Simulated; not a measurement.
Consider Hf$_{3}$Te$_{2}$.

```
Hf Te
1.0
     3.67818    0.00000    0.00000
     0.00000    3.67818    0.00000
     0.00000    0.00000   18.77261
Hf Te
6 4
Direct
  0.50000 0.50000 0.40920
  0.00000 0.00000 0.90920
  0.00000 0.00000 0.09080
  0.50000 0.50000 0.59080
  0.50000 0.50000 0.00000
  0.00000 0.00000 0.50000
  0.00000 0.00000 0.33889
  0.50000 0.50000 0.83889
  0.50000 0.50000 0.16111
  0.00000 0.00000 0.66111
```

Space group I4/mmm; a cell that goes back to a database of computed crystals (as listed there, or changed since), not necessarily the ambient phase; started from the Hf3Te2 prototype, which need not be the ambient phase.

These are results of DFT PBEsol, spin-orbit coupling, plane waves, PAW, not measurements.

Question: What will maps of the valence pseudo-density and electron localisation function show?

Answer: Hf–Te (2.92 Å): ρ is about 0.31 e/Å³ halfway; the ELF peaks at about 0.65 in the valence shell of Te, 1.2 Å from its nucleus, and is about 0.45 at the midpoint.
Hf–Hf (3.11 Å): ρ is about 0.2 e/Å³ halfway; the ELF is about 0.25 at the midpoint (no localised pair shows between them).
Hf–Te (3.02 Å): ρ is about 0.25 e/Å³ halfway; the ELF peaks at about 0.55 in the valence shell of Te, 1.2 Å from its nucleus, and is about 0.35 at the midpoint.

Question: Does the calculation make it a metal, or give it a gap?

Answer: It is metallic or semimetallic at this level of theory: no gap opens.

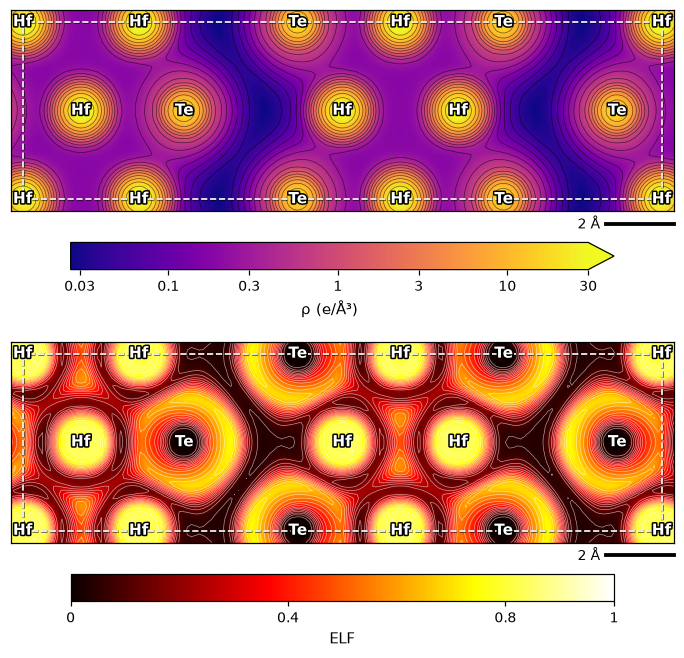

Computed valence pseudo-density and electron localisation function on the (110) plane of the conventional cell, in this order. 

The density is the valence pseudo-density of a PAW calculation; it isn't the true density close to the nuclei.

Cost: the PBEsol single point with spin-orbit coupling behind this (5 atoms in its input) took 5.5 min of wall time on 8 threads of AMD EPYC 7R43 (Zen 3), with a peak memory of 5.7 GiB. The command was `dft run input.yaml --threads 8 --pin off --max-ram 15360MiB --backend cpu --events-out ev --progress --plain --runs-dir out`. The host was shared with other jobs. The program was a development build.
